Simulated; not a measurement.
**Geometry relaxation, with input and output: Re3B (part 1 of 2)**

- system: Re3B (8 atoms in the cell)
- method: DFT PBEsol, scalar-relativistic, plane waves, PAW, no spin polarisation

The structure derives from an entry of the Crystallography Open Database. Figures and captions count atoms from 1; the log counts them from 0 in places.

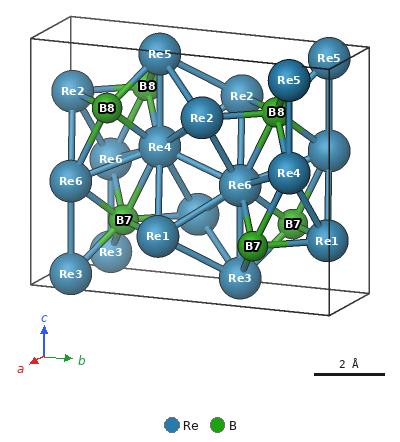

*The structure as given in the input (ball-and-stick view of the cell 2 times as large as that of the calculation, set on its symmetry axes, seen slightly off an axis; atoms are numbered from 1 in the order of the input).*

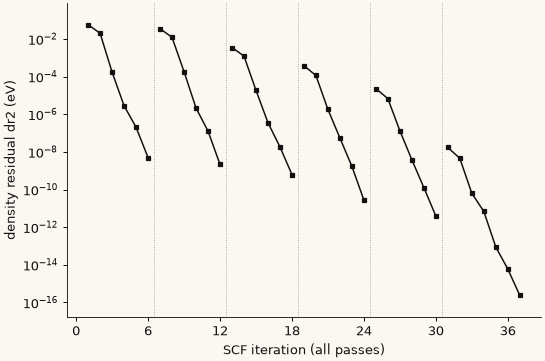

*Convergence of the self-consistent field: density residual dr2 against the SCF iteration. The dotted lines part the SCF passes of the relaxation: geometry steps, rejected trials and re-solves on a re-selected basis.*

The 6 passes take 6 to 7 iterations each, 37 in all.

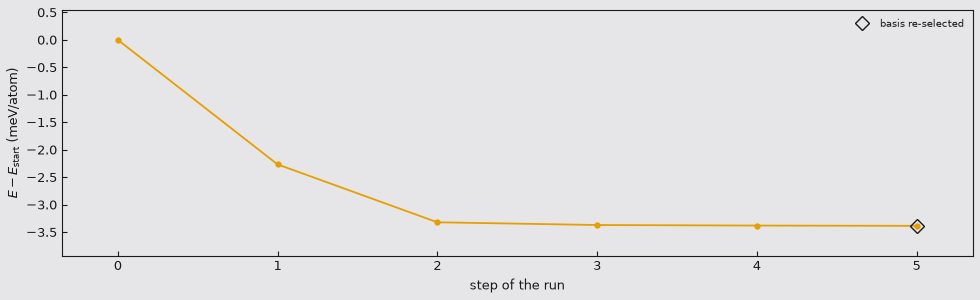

*Progress of the relaxation, step by step (the first geometry is step 0 here and step 1 in the log).*

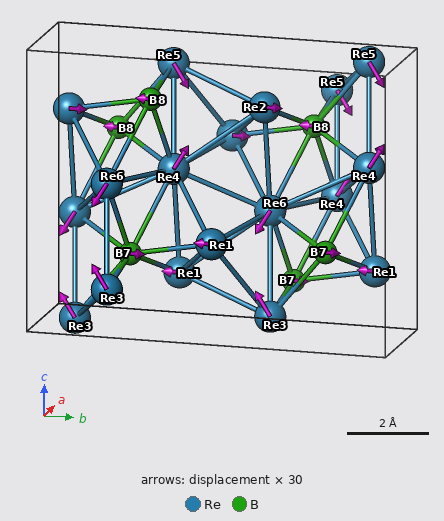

*The starting structure with the displacements (without the part carried along by the change of the cell) as pink arrows, magnified 30 times (ball-and-stick view of the cell 2 times as large as that of the calculation, set on its symmetry axes, seen at an oblique angle).*

After 4 geometry steps the energy has fallen by 3.4 meV per atom. The largest force component goes from 0.31 to 0.0032 eV/Å. The pressure goes from −0.29 to 0.00 GPa. The largest moves relative to the cell, 0.025 Å, are those of Re3, Re4, Re5 and Re6. By element the largest moves are Re 0.025 Å, B 0.014 Å. The drawn cell changes at constant volume: a 2.890 → 2.881 Å (−0.3 %), b 9.313 → 9.326 Å (+0.1 %), c 7.258 → 7.272 Å (+0.2 %). Among the contacts that change: Re3–Re6 2.729 → 2.691 Å, Re3–Re5 2.743 → 2.780 Å, Re3–B8 2.531 → 2.555 Å, Re1–B7 2.229 → 2.205 Å. The space group stays Cmcm (No. 63). A last SCF at the same geometry on a re-selected plane-wave basis shifts the energy by next to nothing (0.0 meV per atom). (Atoms are counted from 1 in the order of the input.)

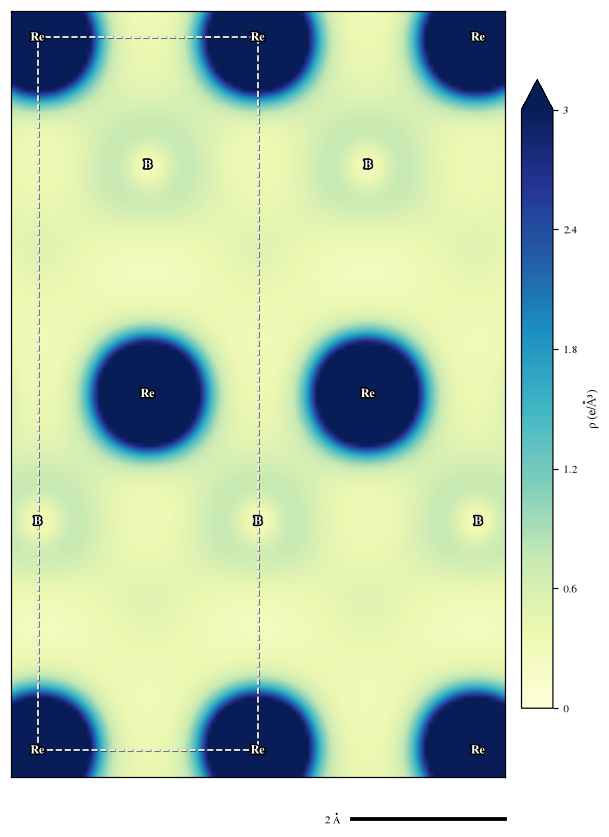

*Valence charge density (pseudo) on the (001) plane of the conventional cell.*

Re–B (2.21 Å): ρ is about 0.68 e/Å³ halfway, with its minimum of 0.61 e/Å³ about 1.3 Å from Re. Away from the nuclei the density in this plane falls to 0.26 e/Å³ at its lowest. In a PAW calculation such maps are meaningful between the atoms, not at the nuclei.

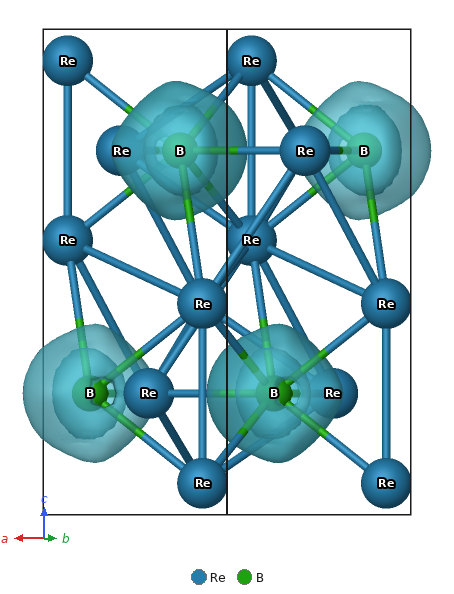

*Isosurface of the electron localisation function at 0.55 (cyan), seen along [110]. Only the valence region is drawn (cores and ρ < 0.01 e/Å³ removed). Sticks mark near contacts. The outline is the cell set on symmetry axes.*

Values along some short contacts: Re–B (2.21 Å): the ELF is about 0.35 at the midpoint. Re–Re (2.66 Å): the ELF is about 0.50 at the midpoint; no shared electron pair.

The input that produced these results follows, with the program's output.

**Input**
```yaml
crystal:
  lattice:
    - [1.445, -4.6565, 0.0]
    - [1.445, 4.6565, 0.0]
    - [0.0, 0.0, 7.258]
  atoms:
    - { symbol: Re, position: [0.5738, 0.4262, 0.25] }
    - { symbol: Re, position: [0.4262, 0.5738, 0.75] }
    - { symbol: Re, position: [0.8655, 0.1345, 0.062] }
    - { symbol: Re, position: [0.1345, 0.8655, 0.562] }
    - { symbol: Re, position: [0.1345, 0.8655, 0.938] }
    - { symbol: Re, position: [0.8655, 0.1345, 0.438] }
    - { symbol: B, position: [0.256, 0.744, 0.25] }
    - { symbol: B, position: [0.744, 0.256, 0.75] }
basis:
  ecutwfc: 420
kpoints:
  mp_grid: { grid: [12, 12, 6] }
hamiltonian:
  xc: pbesol
scf:
  occupations: { method: gaussian, width: 0.1 }
output:
  forces: true
  stress: true
  eigenvalues: true
  write_density: true
  write_potential: true
  elf: true
  volumetric_format: npy
relax:
  adjacent_minimum: "off"
  f_tol: 0.005
  max_steps: 80
  cell: { stress_tol: 0.05 }
```

Command:
```bash
dft run input.yaml --threads 2 --pin off --max-ram 5120MiB --backend cpu --events-out ev --progress --plain --runs-dir out
```

**Log**
```
Engine: dft, aarch64-unknown-linux-gnu
Pseudopotentials: kind: paw
Pseudopotential: Re, paw, valence charge 15, recommended cutoff 420 eV (normal), Re.paw
Pseudopotential: B, paw, valence charge 3, recommended cutoff 420 eV (normal), B.paw
Functional definition: PBEsol
  exchange = pbesol_x
  correlation = pbesol_c
Crystal: 8 atoms, lattice volume = 97.673 Å³
Basis set: ecut = 420 eV, 1919 PW (Γ), exchange–correlation on 72×72×100 points (8 copies of the dense FFT grid, shifted against one another)
Bands: 58, of which v1, the nominal top of the filled ones, is band 48 counted from 1 (47 counted from 0)
Symmetry: 8 space group operations
Space group: Cmcm (ITA 63), of the structure as read, at distance tolerance 4.6e-5 Å
k-points: 172 of 864
Non-local potential: Re, projectors of the file, l = 0: 3, l = 1: 2, l = 2: 2, l = 3: 1
Non-local potential: B, projectors of the file, l = 0: 2, l = 1: 2, l = 2: 1
PAW form: soft (Blöchl's): semilocal exchange-correlation on the pseudo side does not see the compensation charge
PAW frozen core: Re, regenerated for the run's functional, and the local potential with it (the file was generated under x = pbe(κ = 0.804, μ = 0.2195149727645171), c = pbe(β = 0.06672455060314922))
PAW frozen core: B, regenerated for the run's functional, and the local potential with it (the file was generated under x = pbe(κ = 0.804, μ = 0.2195149727645171), c = pbe(β = 0.06672455060314922))
PAW one-centre angular grid: Re, 590 points (default); XC on 64 Gauss nodes
PAW one-centre angular grid: B, 110 points (default); XC on 64 Gauss nodes
Initial density: superposition of atomic densities (neutral atoms: chi_scale 0, normalization atom), corrected by the library's trained network
Initial wavefunctions: pseudopotential atomic-orbital guess
Functional: x = pbesol(κ = 0.804, μ = 0.12345679012345678), c = pbesol(β = 0.046)
SCF iter   1: F=—  HF=-64730.650512 eV  |F-HF|=—  |Δ(HF+E_count)|=         —  Δρ=8.89e-3  dr2=5.80e-2  ethr=1.77e-3  ⟨swp⟩=5.3  Hψ=33727  notcnv=0
preconditioner: auto → Kerker (q_TF=auto, 2.720 Å⁻¹)  [metal: Δε(μ)=0.004 eV  Ē_g=6.323 eV  σ=0.100 eV  W_gap=0.02  n_scr=30 (ndim 8)  ℏωp=26.0 eV  f_vac=0.000  D(μ)=4.88/eV (n_scr^D=50)]
SCF iter   2: F=—  HF=-64730.646256 eV  |F-HF|=—  |Δ(HF+E_count)|=   4.26e-3  Δρ=5.12e-3  dr2=2.04e-2  ethr=6.04e-5  ⟨swp⟩=1.1  Hψ=11539  notcnv=0
SCF iter   3: F=—  HF=-64730.643358 eV  |F-HF|=—  |Δ(HF+E_count)|=   2.90e-3  Δρ=3.90e-4  dr2=1.76e-4  ethr=2.13e-5  ⟨swp⟩=2.0  Hψ=13606  notcnv=0
SCF iter   4: F=—  HF=-64730.643320 eV  |F-HF|=—  |Δ(HF+E_count)|=   3.85e-5  Δρ=6.79e-5  dr2=2.85e-6  ethr=1.83e-7  ⟨swp⟩=2.0  Hψ=13610  notcnv=0
SCF iter   5: F=—  HF=-64730.643346 eV  |F-HF|=—  |Δ(HF+E_count)|=   2.62e-5  Δρ=1.22e-5  dr2=2.06e-7  ethr=2.97e-9  ⟨swp⟩=2.0  Hψ=13683  notcnv=0
SCF iter   6: F=-64730.643346 eV  HF=-64730.643346 eV  |F-HF|=2.26e-9  |Δ(HF+E_count)|=   5.04e-8  Δρ=2.38e-6  dr2=5.03e-9  ethr=1.04e-10  ⟨swp⟩=11.5  Hψ=61097  notcnv=0
SCF 1 converged in 6 iterations: F = -64730.643346 eV  dr2 = 5.03e-9
  greatest PAW one-centre occupation: 0.999 electrons in one spin orbital (limit 2), on the Re atom at site 5 (counted from 0), in its partial waves of l = 0
relax step   1: F+E_penalty+E_count = -64730.64334596 eV  Δ(F+E_penalty+E_count) = +0.000e0 eV  max|allowed force component| = 3.117e-1 eV/Å  Δτ_max = 0.0000 Å  P = -0.294 GPa  Ω = 97.673 Å³  (6 SCF iters, dr2 threshold 1.00e-7 eV, accepted)
Crystal: 8 atoms, lattice volume = 97.876 Å³
Basis set: ecut = 420 eV, 1911 PW (Γ), exchange–correlation on 72×72×100 points (8 copies of the dense FFT grid, shifted against one another)
Initial density: handed on by an earlier stage of this run
Initial wavefunctions: those handed on with the density
iter 1 solved again at ethr=3.80e-5 eV; its pass at ethr=3.10e-3 eV (dr2=3.65e-2 eV) is discarded
SCF iter   1: F=—  HF=-64730.670763 eV  |F-HF|=—  |Δ(HF+E_count)|=         —  Δρ=5.34e-3  dr2=3.58e-2  ethr=3.80e-5  ⟨swp⟩=1.6  Hψ=36950  notcnv=0
preconditioner: auto → Kerker (q_TF=auto, 2.720 Å⁻¹)  [metal: Δε(μ)=0.005 eV  Ē_g=6.320 eV  σ=0.100 eV  W_gap=0.03  n_scr=30 (ndim 8)  ℏωp=26.0 eV  f_vac=0.000  D(μ)=3.77/eV (n_scr^D=28)]
SCF iter   2: F=—  HF=-64730.664875 eV  |F-HF|=—  |Δ(HF+E_count)|=   5.89e-3  Δρ=3.02e-3  dr2=1.23e-2  ethr=3.72e-5  ⟨swp⟩=1.0  Hψ=9976  notcnv=0
SCF iter   3: F=—  HF=-64730.661563 eV  |F-HF|=—  |Δ(HF+E_count)|=   3.31e-3  Δρ=3.68e-4  dr2=1.87e-4  ethr=1.29e-5  ⟨swp⟩=2.0  Hψ=14064  notcnv=0
SCF iter   4: F=—  HF=-64730.661480 eV  |F-HF|=—  |Δ(HF+E_count)|=   8.30e-5  Δρ=5.42e-5  dr2=2.17e-6  ethr=1.95e-7  ⟨swp⟩=2.0  Hψ=14092  notcnv=0
iter 5 did not close the SCF: its close was put off for the readings that it lacked (scf_convergence_deferred on its scf_iter line)
SCF iter   5: F=-64730.661480 eV  HF=-64730.661480 eV  |F-HF|=6.89e-8  |Δ(HF+E_count)|=   2.85e-7  Δρ=1.16e-5  dr2=1.29e-7  ethr=2.26e-9  ⟨swp⟩=2.0  Hψ=13752  notcnv=0
SCF iter   6: F=-64730.661480 eV  HF=-64730.661480 eV  |F-HF|=1.08e-9  |Δ(HF+E_count)|=   2.97e-8  Δρ=1.62e-6  dr2=2.20e-9  ethr=1.34e-10  ⟨swp⟩=6.0  Hψ=58365  notcnv=0
the search or the solves at the SCF's close seem to have found levels that the self-consistency loop had missed (the run counts 2). By its estimate they hold under 1e-12 electrons; where the run keeps them, the occupations were computed again with them
SCF 2 converged in 6 iterations: F = -64730.661480 eV  dr2 = 2.20e-9
relax step   2: F+E_penalty+E_count = -64730.66147963 eV  Δ(F+E_penalty+E_count) = -1.813e-2 eV  max|allowed force component| = 1.276e-1 eV/Å  Δτ_max = 0.0300 Å  P = -0.544 GPa  Ω = 97.876 Å³  energy of the carried Pulay correction = -2.230e-4 eV  (6 SCF iters, dr2 threshold 8.00e-7 eV, accepted)
Crystal: 8 atoms, lattice volume = 97.566 Å³
iter 1 solved again at ethr=3.40e-6 eV; its pass at ethr=3.10e-3 eV (dr2=3.26e-3 eV) is discarded
SCF iter   1: F=—  HF=-64730.671071 eV  |F-HF|=—  |Δ(HF+E_count)|=         —  Δρ=1.75e-3  dr2=3.54e-3  ethr=3.40e-6  ⟨swp⟩=2.6  Hψ=44710  notcnv=0
preconditioner: auto → Kerker (q_TF=auto, 2.721 Å⁻¹)  [metal: Δε(μ)=0.004 eV  Ē_g=6.336 eV  σ=0.100 eV  W_gap=0.03  n_scr=30 (ndim 8)  ℏωp=26.0 eV  f_vac=0.000  D(μ)=3.85/eV (n_scr^D=28)]
SCF iter   2: F=—  HF=-64730.670357 eV  |F-HF|=—  |Δ(HF+E_count)|=   7.15e-4  Δρ=1.01e-3  dr2=1.25e-3  ethr=3.40e-6  ⟨swp⟩=1.0  Hψ=9976  notcnv=0
SCF iter   3: F=—  HF=-64730.669939 eV  |F-HF|=—  |Δ(HF+E_count)|=   4.18e-4  Δρ=1.18e-4  dr2=1.91e-5  ethr=1.30e-6  ⟨swp⟩=2.0  Hψ=14080  notcnv=0
SCF iter   4: F=—  HF=-64730.669908 eV  |F-HF|=—  |Δ(HF+E_count)|=   3.05e-5  Δρ=2.43e-5  dr2=3.60e-7  ethr=1.99e-8  ⟨swp⟩=2.0  Hψ=14110  notcnv=0
iter 5 did not close the SCF: its close was put off for the readings that it lacked (scf_convergence_deferred on its scf_iter line)
SCF iter   5: F=-64730.669908 eV  HF=-64730.669908 eV  |F-HF|=1.11e-8  |Δ(HF+E_count)|=   8.86e-8  Δρ=4.02e-6  dr2=1.85e-8  ethr=3.75e-10  ⟨swp⟩=2.0  Hψ=13809  notcnv=0
SCF iter   6: F=-64730.669908 eV  HF=-64730.669908 eV  |F-HF|=4.29e-10  |Δ(HF+E_count)|=   4.69e-9  Δρ=6.30e-7  dr2=6.32e-10  ethr=1.93e-11  ⟨swp⟩=5.1  Hψ=53561  notcnv=0
SCF 3 converged in 6 iterations: F = -64730.669908 eV  dr2 = 6.32e-10
relax step   3: F+E_penalty+E_count = -64730.66990794 eV  Δ(F+E_penalty+E_count) = -8.428e-3 eV  max|allowed force component| = 2.027e-2 eV/Å  Δτ_max = 0.0108 Å  P = +0.557 GPa  Ω = 97.566 Å³  energy of the carried Pulay correction = +1.172e-4 eV  (6 SCF iters, dr2 threshold 8.00e-7 eV, accepted)
Crystal: 8 atoms, lattice volume = 97.734 Å³
iter 1 solved again at ethr=4.07e-7 eV; its pass at ethr=3.10e-3 eV (dr2=3.91e-4 eV) is discarded
SCF iter   1: F=—  HF=-64730.670416 eV  |F-HF|=—  |Δ(HF+E_count)|=         —  Δρ=5.28e-4  dr2=3.83e-4  ethr=4.07e-7  ⟨swp⟩=2.8  Hψ=42996  notcnv=0
preconditioner: auto → Kerker (q_TF=auto, 2.720 Å⁻¹)  [metal: Δε(μ)=0.004 eV  Ē_g=6.322 eV  σ=0.100 eV  W_gap=0.02  n_scr=30 (ndim 8)  ℏωp=26.0 eV  f_vac=0.000  D(μ)=3.93/eV (n_scr^D=30)]
SCF iter   2: F=—  HF=-64730.670335 eV  |F-HF|=—  |Δ(HF+E_count)|=   8.13e-5  Δρ=2.90e-4  dr2=1.16e-4  ethr=3.99e-7  ⟨swp⟩=1.0  Hψ=9984  notcnv=0
SCF iter   3: F=—  HF=-64730.670306 eV  |F-HF|=—  |Δ(HF+E_count)|=   2.88e-5  Δρ=3.56e-5  dr2=1.83e-6  ethr=1.21e-7  ⟨swp⟩=2.0  Hψ=14025  notcnv=0
iter 4 did not close the SCF: its close was put off for the readings that it lacked (scf_convergence_deferred on its scf_iter line)
SCF iter   4: F=-64730.670306 eV  HF=-64730.670306 eV  |F-HF|=3.97e-8  |Δ(HF+E_count)|=   5.27e-7  Δρ=7.34e-6  dr2=5.54e-8  ethr=1.90e-9  ⟨swp⟩=2.0  Hψ=14122  notcnv=0
iter 5 did not close the SCF: its close was put off for the readings that it lacked (scf_convergence_deferred on its scf_iter line)
SCF iter   5: F=-64730.670306 eV  HF=-64730.670306 eV  |F-HF|=1.24e-9  |Δ(HF+E_count)|=   1.30e-8  Δρ=1.05e-6  dr2=1.72e-9  ethr=5.78e-11  ⟨swp⟩=2.0  Hψ=14092  notcnv=0
SCF iter   6: F=-64730.670306 eV  HF=-64730.670306 eV  |F-HF|=0.00e0  |Δ(HF+E_count)|=  4.00e-10  Δρ=1.76e-7  dr2=2.78e-11  ethr=1.79e-12  ⟨swp⟩=4.3  Hψ=49204  notcnv=0
SCF 4 converged in 6 iterations: F = -64730.670306 eV  dr2 = 2.78e-11
relax step   4: F+E_penalty+E_count = -64730.67030580 eV  Δ(F+E_penalty+E_count) = -3.979e-4 eV  max|allowed force component| = 1.424e-2 eV/Å  Δτ_max = 0.0017 Å  P = -0.159 GPa  Ω = 97.734 Å³  energy of the carried Pulay correction = -6.737e-5 eV  (6 SCF iters, dr2 threshold 8.00e-7 eV, accepted)
Crystal: 8 atoms, lattice volume = 97.698 Å³
iter 1 solved again at ethr=2.51e-8 eV; its pass at ethr=3.10e-3 eV (dr2=2.41e-5 eV) is discarded
```

Cost: a run of the PBEsol cell relaxation behind this (8 atoms in its input) took 2.8 min on 2 threads of Arm Neoverse V2, with a peak memory of 0.91 GiB. The host was shared with other jobs. The program was a development build.
